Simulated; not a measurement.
**Run report: HfTe2, geometry relaxation**

HfTe2 (P-3m1, 3 atoms in the cell), computed with DFT PBEsol, scalar-relativistic, plane waves, PAW, no spin polarisation.

The structure was made by swapping elements on the sites of another compound; it need not be a known phase. It belongs to a series of runs on one base structure; here: S -> Te, Zr -> Hf on all its sites, cell and atoms relaxed. Figures and captions count atoms from 1; the log counts them from 0 in places.

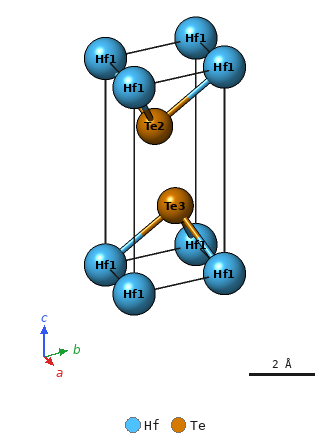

**Figure 1.** The starting structure (ball-and-stick view of the cell of the calculation, seen slightly off an axis; atoms are numbered from 1 in the order of the input). An atom can appear more than once, as a periodic image. Near neighbours in the periodic cell (some may lie outside the picture): Hf has 6 Te at 2.86 Å; Te has 3 Hf at 2.86 Å.

Key numbers

```csv
quantity,value
outcome,converged
space group (tolerance 0.01 Å),P-3m1 (164)
electrons treated,58
free energy,−29403.4920 eV
Fermi energy,11.923 eV
gap on the k-point mesh,none (metallic)
pressure,−0.03 GPa
final volume,86.18 Å³
largest force (length of the vector) at the end,0.002 eV/Å
final cell,"a = 3.875 Å, b = 3.875 Å, c = 6.626 Å, α = 90.00°, β = 90.00°, γ = 120.00°"
hardware,"1 thread of Intel Xeon @ 2.50GHz (Skylake/Cascade Lake), 64 GiB of memory available, shared host"
wall time,86 s
peak memory,0.6 GiB
```

Remarks

Spin–orbit coupling is left out, which matters for Hf.

The input
```yaml
crystal:
  lattice:
    - [3.8771045763, 0.0, 0.0]
    - [-1.9385522882, 3.3576710562, 0.0]
    - [0.0, 0.0, 6.6413939386]
  atoms:
    - { symbol: Hf, position: [0.0, 0.0, 0.0] }
    - { symbol: Te, position: [0.6666666667, 0.3333333333, 0.7318150646] }
    - { symbol: Te, position: [0.3333333333, 0.6666666667, 0.2681849354] }
basis:
  ecutwfc: 420
kpoints:
  mp_grid: { grid: [12, 12, 6] }
hamiltonian:
  xc: pbesol
scf:
  occupations: { method: gaussian, width: 0.1 }
output:
  forces: true
  stress: true
  eigenvalues: true
relax:
  adjacent_minimum: "off"
  f_tol: 0.01
  max_steps: 60
  cell: { stress_tol: 0.1 }
```

Launch command:
```bash
dft run input.yaml --threads 1 --pin off --max-ram 2560MiB --backend cpu --events-out ev --progress --plain --runs-dir out
```

Log
```
Engine: dft, x86_64-unknown-linux-gnu
Pseudopotentials: kind: paw
Pseudopotential: Hf, paw, valence charge 26, recommended cutoff 420 eV (normal), Hf.paw
Pseudopotential: Te, paw, valence charge 16, recommended cutoff 420 eV (normal), Te.paw
Functional definition: PBEsol
  exchange = pbesol_x
  correlation = pbesol_c
Crystal: 3 atoms, lattice volume = 86.458 Å³
Basis set: ecut = 420 eV, 1691 PW (Γ), exchange–correlation on 54×54×90 points (8 copies of the dense FFT grid, shifted against one another)
Bands: 35, of which v1, the nominal top of the filled ones, is band 29 counted from 1 (28 counted from 0)
Symmetry: 12 space group operations
Space group: P-3m1 (ITA 164), of the structure as read, at distance tolerance 4.4e-5 Å
k-points: 100 of 864
Non-local potential: Hf, projectors of the file, l = 0: 3, l = 1: 2, l = 2: 2, l = 3: 3
Non-local potential: Te, projectors of the file, l = 0: 2, l = 1: 2, l = 2: 2, l = 3: 2
PAW form: soft (Blöchl's): semilocal exchange-correlation on the pseudo side does not see the compensation charge
PAW frozen core: Hf, regenerated for the run's functional, and the local potential with it (the file was generated under x = pbe(κ = 0.804, μ = 0.2195149727645171), c = pbe(β = 0.06672455060314922))
PAW frozen core: Te, regenerated for the run's functional, and the local potential with it (the file was generated under x = pbe(κ = 0.804, μ = 0.2195149727645171), c = pbe(β = 0.06672455060314922))
PAW one-centre angular grid: Hf, 590 points (default); XC on 64 Gauss nodes
PAW one-centre angular grid: Te, 590 points (default); XC on 64 Gauss nodes
Initial density: superposition of atomic densities (neutral atoms: chi_scale 0, normalization atom), corrected by the library's trained network
Initial wavefunctions: pseudopotential atomic-orbital guess
Functional: x = pbesol(κ = 0.804, μ = 0.12345679012345678), c = pbesol(β = 0.046)
SCF iter   1: F=—  HF=-29403.494850 eV  |F-HF|=—  |Δ(HF+E_count)|=         —  Δρ=2.89e-3  dr2=1.10e-2  ethr=1.77e-3  ⟨swp⟩=6.0  Hψ=13469  notcnv=0
preconditioner: auto → LDOS  [metal: Δε(μ)=0.009 eV  Ē_g=11.511 eV  σ=0.100 eV  W_gap=0.05  n_scr=22 (ndim 8)  ℏωp=21.9 eV  f_vac=0.033  D(μ)=0.87/eV (n_scr^D=2)  β→1.0]
SCF iter   2: F=—  HF=-29403.493543 eV  |F-HF|=—  |Δ(HF+E_count)|=   1.31e-3  Δρ=1.59e-3  dr2=3.60e-3  ethr=1.89e-5  ⟨swp⟩=2.0  Hψ=7128  notcnv=0  defer=57
SCF iter   3: F=—  HF=-29403.491806 eV  |F-HF|=—  |Δ(HF+E_count)|=   1.74e-3  Δρ=3.43e-4  dr2=1.38e-4  ethr=6.21e-6  ⟨swp⟩=2.0  Hψ=6176  notcnv=0  defer=57
SCF iter   4: F=—  HF=-29403.491777 eV  |F-HF|=—  |Δ(HF+E_count)|=   2.87e-5  Δρ=8.37e-5  dr2=6.40e-6  ethr=2.39e-7  ⟨swp⟩=2.0  Hψ=6171  notcnv=0  defer=57
SCF iter   5: F=—  HF=-29403.491767 eV  |F-HF|=—  |Δ(HF+E_count)|=   1.00e-5  Δρ=3.00e-5  dr2=1.76e-6  ethr=1.10e-8  ⟨swp⟩=2.0  Hψ=6289  notcnv=0  defer=57
SCF iter   6: F=-29403.491766 eV  HF=-29403.491766 eV  |F-HF|=3.10e-8  |Δ(HF+E_count)|=   6.26e-7  Δρ=8.30e-6  dr2=5.13e-8  ethr=1.72e-10  ⟨swp⟩=7.4  Hψ=17656  notcnv=0
SCF 1 converged in 6 iterations: F = -29403.491766 eV  dr2 = 5.13e-8
  greatest PAW one-centre occupation: 0.998 electrons in one spin orbital (limit 2), on the Te atom at site 2 (counted from 0), in its partial waves of l = 2
relax step   1: F+E_penalty+E_count = -29403.49176617 eV  Δ(F+E_penalty+E_count) = +0.000e0 eV  max|allowed force component| = 2.577e-2 eV/Å  Δτ_max = 0.0000 Å  P = +0.004 GPa  Ω = 86.458 Å³  (6 SCF iters, dr2 threshold 1.00e-7 eV, accepted)
Crystal: 3 atoms, lattice volume = 85.772 Å³
Basis set: ecut = 420 eV, 1679 PW (Γ), exchange–correlation on 54×54×90 points (8 copies of the dense FFT grid, shifted against one another)
Initial density: handed on by an earlier stage of this run
Initial wavefunctions: those handed on with the density
iter 1 solved again at ethr=1.28e-5 eV; its pass at ethr=3.10e-3 eV (dr2=7.41e-3 eV) is discarded
SCF iter   1: F=—  HF=-29403.492971 eV  |F-HF|=—  |Δ(HF+E_count)|=         —  Δρ=1.62e-3  dr2=8.13e-3  ethr=1.28e-5  ⟨swp⟩=2.0  Hψ=14854  notcnv=0
preconditioner: auto → LDOS  [metal: Δε(μ)=0.013 eV  Ē_g=11.532 eV  σ=0.100 eV  W_gap=0.07  n_scr=22 (ndim 8)  ℏωp=22.0 eV  f_vac=0.025  D(μ)=0.84/eV (n_scr^D=2)  β→1.0]
SCF iter   2: F=—  HF=-29403.495028 eV  |F-HF|=—  |Δ(HF+E_count)|=   2.06e-3  Δρ=2.21e-3  dr2=1.96e-2  ethr=1.28e-5  ⟨swp⟩=2.2  Hψ=6664  notcnv=0  recentre
SCF iter   3: F=—  HF=-29403.491543 eV  |F-HF|=—  |Δ(HF+E_count)|=   3.49e-3  Δρ=2.32e-4  dr2=1.00e-4  ethr=1.28e-5  ⟨swp⟩=2.0  Hψ=6302  notcnv=0
SCF iter   4: F=—  HF=-29403.491528 eV  |F-HF|=—  |Δ(HF+E_count)|=   1.48e-5  Δρ=2.54e-5  dr2=5.00e-7  ethr=1.72e-7  ⟨swp⟩=2.0  Hψ=4075  notcnv=0
SCF iter   5: F=—  HF=-29403.491524 eV  |F-HF|=—  |Δ(HF+E_count)|=   4.03e-6  Δρ=6.80e-6  dr2=3.80e-8  ethr=7.15e-11  ⟨swp⟩=8.0  Hψ=16804  notcnv=0
SCF iter   6: F=-29403.491524 eV  HF=-29403.491524 eV  |F-HF|=9.73e-9  |Δ(HF+E_count)|=   1.04e-8  Δρ=2.09e-6  dr2=4.35e-9  ethr=6.56e-11  ⟨swp⟩=3.0  Hψ=13948  notcnv=0
SCF 2 converged in 6 iterations: F = -29403.491524 eV  dr2 = 4.35e-9
relax step   2: F+E_penalty+E_count = -29403.49152388 eV  Δ(F+E_penalty+E_count) = +2.423e-4 eV  max|allowed force component| = 7.113e-2 eV/Å  Δτ_max = 0.0191 Å  P = -0.159 GPa  Ω = 85.772 Å³  energy of the carried Pulay correction = +1.444e-4 eV  (6 SCF iters, dr2 threshold 4.15e-8 eV, rejected (line search))
Crystal: 3 atoms, lattice volume = 86.177 Å³
iter 1 solved again at ethr=5.20e-6 eV; its pass at ethr=3.10e-3 eV (dr2=3.01e-3 eV) is discarded
SCF iter   1: F=—  HF=-29403.492605 eV  |F-HF|=—  |Δ(HF+E_count)|=         —  Δρ=1.00e-3  dr2=3.15e-3  ethr=5.20e-6  ⟨swp⟩=2.0  Hψ=14723  notcnv=0
preconditioner: auto → LDOS  [metal: Δε(μ)=0.003 eV  Ē_g=11.524 eV  σ=0.100 eV  W_gap=0.01  n_scr=22 (ndim 8)  ℏωp=21.9 eV  f_vac=0.027  D(μ)=0.87/eV (n_scr^D=2)  β→1.0]
SCF iter   2: F=—  HF=-29403.493360 eV  |F-HF|=—  |Δ(HF+E_count)|=   7.54e-4  Δρ=1.36e-3  dr2=7.35e-3  ethr=5.20e-6  ⟨swp⟩=2.1  Hψ=6322  notcnv=0  recentre
SCF iter   3: F=—  HF=-29403.492044 eV  |F-HF|=—  |Δ(HF+E_count)|=   1.32e-3  Δρ=1.46e-4  dr2=4.00e-5  ethr=5.20e-6  ⟨swp⟩=2.0  Hψ=6297  notcnv=0
SCF iter   4: F=—  HF=-29403.492035 eV  |F-HF|=—  |Δ(HF+E_count)|=   9.70e-6  Δρ=1.51e-5  dr2=1.32e-7  ethr=6.89e-8  ⟨swp⟩=2.0  Hψ=4101  notcnv=0
SCF iter   5: F=—  HF=-29403.492035 eV  |F-HF|=—  |Δ(HF+E_count)|=   4.92e-7  Δρ=4.40e-6  dr2=1.49e-8  ethr=2.28e-10  ⟨swp⟩=2.0  Hψ=6304  notcnv=0
SCF iter   6: F=—  HF=-29403.492035 eV  |F-HF|=—  |Δ(HF+E_count)|=   7.99e-9  Δρ=1.49e-6  dr2=2.26e-9  ethr=2.57e-11  ⟨swp⟩=2.1  Hψ=6421  notcnv=0
SCF iter   7: F=-29403.492035 eV  HF=-29403.492035 eV  |F-HF|=6.18e-11  |Δ(HF+E_count)|=   1.30e-9  Δρ=4.16e-7  dr2=1.02e-10  ethr=1.00e-12  ⟨swp⟩=4.3  Hψ=16684  notcnv=0
SCF 3 converged in 7 iterations: F = -29403.492035 eV  dr2 = 1.02e-10
relax step   3: F+E_penalty+E_count = -29403.49203514 eV  Δ(F+E_penalty+E_count) = -2.690e-4 eV  max|allowed force component| = 1.847e-3 eV/Å  Δτ_max = 0.0070 Å  P = -0.027 GPa  Ω = 86.177 Å³  energy of the carried Pulay correction = +5.888e-5 eV  (7 SCF iters, accepted)
Initial wavefunctions: pseudopotential atomic-orbital guess (no wavefunctions were taken with the density)
iter 1 solved again at ethr=3.16e-7 eV; its pass at ethr=3.10e-3 eV (dr2=1.83e-4 eV) is discarded
SCF iter   1: F=—  HF=-29403.491975 eV  |F-HF|=—  |Δ(HF+E_count)|=         —  Δρ=4.16e-6  dr2=2.82e-9  ethr=3.16e-7  ⟨swp⟩=3.7  Hψ=21407  notcnv=0
eigensolver tolerance schedule: the retry pair's looser diagonalisation over-reported the residual by 65020.51 of it (diagonalisation noise at an unbounded share of the residual, at the tolerance the schedule requests for it); recorded, not acted on — ethr = c·dr2/N_el stays at c = 1.0e-1
preconditioner: auto → LDOS  [metal: Δε(μ)=0.007 eV  Ē_g=11.527 eV  σ=0.100 eV  W_gap=0.04  n_scr=22 (ndim 8)  ℏωp=21.9 eV  f_vac=0.026  D(μ)=0.86/eV (n_scr^D=2)  β→1.0]
SCF iter   2: F=—  HF=-29403.491970 eV  |F-HF|=—  |Δ(HF+E_count)|=   5.72e-6  Δρ=2.34e-6  dr2=4.87e-9  ethr=4.85e-12  ⟨swp⟩=4.0  Hψ=9797  notcnv=0
SCF iter   3: F=—  HF=-29403.491970 eV  |F-HF|=—  |Δ(HF+E_count)|=   7.92e-9  Δρ=1.32e-6  dr2=1.30e-9  ethr=4.85e-12  ⟨swp⟩=3.0  Hψ=7104  notcnv=0
SCF iter   4: F=-29403.491970 eV  HF=-29403.491970 eV  |F-HF|=9.09e-11  |Δ(HF+E_count)|=   1.04e-9  Δρ=2.79e-7  dr2=1.12e-10  ethr=1.00e-12  ⟨swp⟩=4.3  Hψ=16717  notcnv=0
SCF 4 converged in 4 iterations: F = -29403.491970 eV  dr2 = 1.12e-10
relax step   4: F+E_penalty+E_count = -29403.49196968 eV  Δ(F+E_penalty+E_count) = +6.545e-5 eV  max|allowed force component| = 1.838e-3 eV/Å  Δτ_max = 0.0000 Å  P = -0.027 GPa  Ω = 86.177 Å³  stress off target by 5.99e-2 GPa  SCF on the basis re-selected at this cell (its energy is not comparable with the rows above)  (4 SCF iters)
```

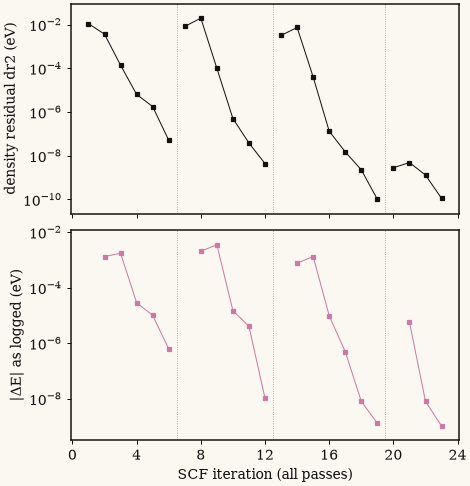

**Figure 2.** Convergence of the self-consistent field: density residual dr2 and size of the energy change against the SCF iteration. The dotted lines part the SCF passes of the relaxation: geometry steps, rejected trials and re-solves on a re-selected basis. The passes take 6, 6, 7 and 4 iterations.

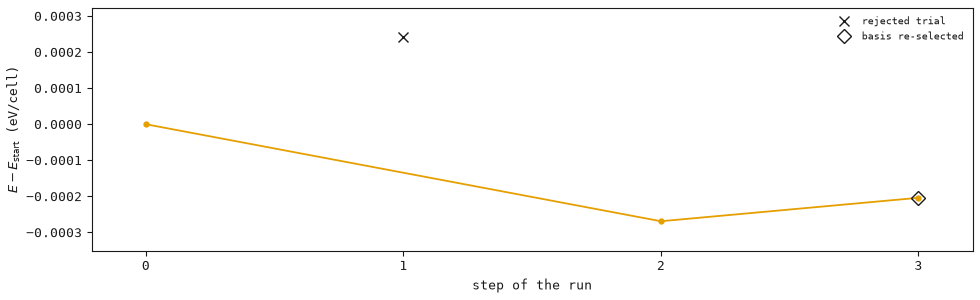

**Figure 3.** Progress of the relaxation, step by step (the first geometry is step 0 here and step 1 in the log). The energy falls by 0.3 meV per cell of the calculation in 2 geometry steps. The largest force component goes from 0.026 to 0.0018 eV/Å. Pressure: 0.00 GPa at the start and −0.03 GPa at the end. The line search rejected the trial step at point 1 (counted from 0) and went back. The largest moves relative to the cell, 0.007 Å, are those of Te2 and Te3. Hf stays in place. Cell: a = b 3.877 → 3.875 Å (0.0 %), c 6.641 → 6.626 Å (−0.2 %). Volume −0.3 %. The space group stays P-3m1 (No. 164). A last SCF at the same geometry on a re-selected plane-wave basis shifts the energy by +0.1 meV per cell of the calculation. (Atoms are counted from 1 in the order of the input.)

```
basis re-selected at this cell: Δ(F+E_penalty+E_count) = +6.545e-5 eV, ΔP = +0.000 GPa vs the last step (what re-selecting the basis moved, of the pressure what is left beyond the Pulay correction that the steps carried, after the strain that the cell walked since its last selection, with what the two solves' SCF thresholds leave and, on support functions, any second-order correction that the steps lacked; it is no measure of the basis error at this ecutwfc). This SCF's stress stands 5.99e-2 GPa from its target on what of the cell is left free (relax.cell.stress_tol is 1.00e-1 GPa) and its largest allowed force component is 1.84e-3 eV/Å (relax.f_tol is 1.00e-2 eV/Å): within both
SCF converged after 4 iterations
Free energy (F): -29403.491970 eV
Harris-Foulkes:  -29403.491970 eV  (|F-HF|=9.09e-11)
Internal energy: -29403.487647 eV  (E = F + TS)
E sigma→0 (E₀):  -29403.489808 eV
Entropy (-TS):   -0.004322 eV (-1.441 meV/atom)
Fermi energy:    11.922562 eV
--- Per-component energies (eV) ---
  E_band       = -603.549238
  E_kinetic    = 784.682551
  E_local      = -9566.494037  (includes V_loc(G=0)·N_el)
  E_nonlocal   = -1853.995137
  E_hartree    = 4922.909862
  E_xc         = -544.528543
  E_vxc        = -474.535583  (∫ρ·V_xc dr)
  E_paw        = -15976.117607  (= ΣΔE_a)
  E_vpaw       = 660.973447  (= ΣTr[D̂ρ^β])
  E_aug_tail   = -0.000420  (compensation charges beyond the density's cutoff)
  E_ewald      = -7171.945039
  E_core_change = 2.000722  (= ΣΔE_core)
  E_smearing   = -0.004322  (= −TS)
  E_closure    = 0.000000  (closes the sum)
  Σ components = -29403.491970   (vs F -29403.491970, Δ=0.00e0)
--- Forces (eV/Å), atoms counted from 1 ---
  atom   1  Hf     0.00000000     0.00000000     0.00000000
  atom   2  Te    -0.00000000     0.00000000     0.00183759
  atom   3  Te     0.00000000    -0.00000000    -0.00183759
  max |Σ_I F_I| component: 1.16e-18 eV/Å
--- Stress (GPa, compression-positive) ---
       -0.010466      -0.000000       0.000000
       -0.000000      -0.010466       0.000000
        0.000000       0.000000      -0.059925
  P = ⅓ Tr σ = -0.0270 GPa (-0.270 kbar)
--- Band table (eV; the first three rows and the last of 100) ---
  k-point 0: bands = ["-50.7351", "-24.5056", "-24.5056", "-24.5050", "-24.5050", "-24.4875", "-24.4875", "-24.4871", "-24.4871", "-24.4862", "-24.4847", "-19.3732", "-19.3594", "-19.3594", "-0.7419", "-0.7143", "-0.7134", "-0.7003", "-0.7003", "-0.6946", "-0.6946", "-0.5713", "1.0565", "6.3249", "9.8934", "9.8934", "12.1536", "12.5378", "12.5378", "12.5892", "12.9281", "12.9281", "15.8001", "15.8001", "16.3662"]
  k-point 1: bands = ["-50.7351", "-24.5071", "-24.5071", "-24.5034", "-24.5034", "-24.4877", "-24.4877", "-24.4869", "-24.4869", "-24.4861", "-24.4848", "-19.3732", "-19.3594", "-19.3594", "-0.7438", "-0.7156", "-0.7134", "-0.7003", "-0.7003", "-0.6946", "-0.6946", "-0.4954", "0.9091", "6.6145", "9.9147", "9.9147", "11.2397", "12.4514", "12.4514", "12.9208", "12.9208", "13.0608", "15.9558", "15.9558", "16.4473"]
  k-point 2: bands = ["-50.7351", "-24.5085", "-24.5085", "-24.5021", "-24.5021", "-24.4879", "-24.4879", "-24.4867", "-24.4867", "-24.4858", "-24.4851", "-19.3733", "-19.3594", "-19.3594", "-0.7459", "-0.7166", "-0.7134", "-0.7003", "-0.7003", "-0.6946", "-0.6946", "-0.2908", "0.5710", "7.3641", "9.9599", "9.9599", "9.9849", "12.2892", "12.2892", "12.9050", "12.9050", "13.3126", "16.2833", "16.2833", "16.6750"]
  k-point 99: bands = ["-50.7325", "-24.5102", "-24.5050", "-24.5050", "-24.5002", "-24.4862", "-24.4862", "-24.4860", "-24.4851", "-24.4812", "-24.4812", "-19.4239", "-19.4239", "-19.3416", "-0.7268", "-0.7242", "-0.7070", "-0.7070", "-0.7003", "-0.7003", "-0.6937", "1.3482", "1.3482", "7.7658", "7.8035", "7.8035", "8.7366", "9.9067", "9.9067", "13.6197", "13.6197", "13.6703", "16.6376", "16.6376", "18.1659"]
--- Relaxed structure (3 steps of the walk, 2 accepted, 1 SCFs on fresh bases) ---
  F+E_penalty+E_count = -29403.49196968 eV   max|allowed force component| = 1.838e-3 eV/Å   (the final SCF, on the basis selected at the relaxed cell)
  cell:  # Å, volume = 86.1775 Å³
    - [3.8753388622080878, 2.8854421659591706e-11, 1.238362500531284e-33]
    - [-1.9376694311290323, 3.3561419029308586, 1.607848475796854e-34]
    - [2.121287430587698e-33, 1.5427544949728712e-33, 6.6258820814678305]
  atoms:
    - { symbol: Hf, position: [-1.2721571525257253e-35, -2.5443143050186393e-35, -5.147557589468029e-85] }
    - { symbol: Te, position: [0.6666666666666667, 0.33333333333333337, 0.7307629611778563] }
    - { symbol: Te, position: [0.3333333333333333, 0.6666666666666667, 0.2692370388221439] }
```

Trajectory as extended XYZ (Å, eV, eV/Å), 4 frames, from step=1 to step=4
```
3
Lattice="3.8771 0.0000 0.0000 -1.9386 3.3577 0.0000 0.0000 0.0000 6.6414" Properties=species:S:1:pos:R:3:forces:R:3 step=1 energy=-29403.49177 pressure_GPa=0.00
Hf    0.0000    0.0000    0.0000    0.0000   0.0000   0.0000
Te    1.9386    1.1192    4.8603    0.0000   0.0000  -0.0258
Te    0.0000    2.2384    1.7811    0.0000   0.0000   0.0258
3
Lattice="3.8704 0.0000 0.0000 -1.9352 3.3519 0.0000 0.0000 0.0000 6.6114" Properties=species:S:1:pos:R:3:forces:R:3 step=2 energy=-29403.49152 pressure_GPa=-0.16 accepted=F
Hf    0.0000    0.0000    0.0000    0.0000   0.0000   0.0000
Te    1.9352    1.1173    4.8193    0.0000   0.0000   0.0711
Te    0.0000    2.2346    1.7921    0.0000   0.0000  -0.0711
3
Lattice="3.8753 0.0000 0.0000 -1.9377 3.3561 0.0000 0.0000 0.0000 6.6259" Properties=species:S:1:pos:R:3:forces:R:3 step=3 energy=-29403.49203 pressure_GPa=-0.03
Hf    0.0000    0.0000    0.0000    0.0000   0.0000   0.0000
Te    1.9377    1.1187    4.8419    0.0000   0.0000   0.0018
Te    0.0000    2.2374    1.7839    0.0000   0.0000  -0.0018
3
Lattice="3.8753 0.0000 0.0000 -1.9377 3.3561 0.0000 0.0000 0.0000 6.6259" Properties=species:S:1:pos:R:3:forces:R:3 step=4 energy=-29403.49197 pressure_GPa=-0.03
Hf    0.0000    0.0000    0.0000    0.0000   0.0000   0.0000
Te    1.9377    1.1187    4.8419    0.0000   0.0000   0.0018
Te    0.0000    2.2374    1.7839    0.0000   0.0000  -0.0018
```

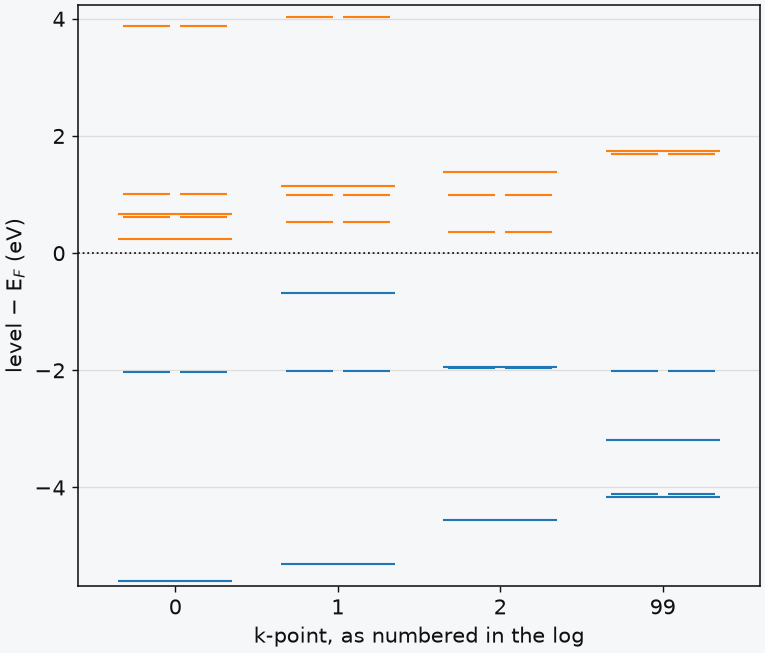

**Figure 4.** Kohn–Sham levels near the Fermi level (dotted) at the few k-points that the log prints; levels within 0.02 eV of each other stand side by side. The system is metallic on the full mesh.
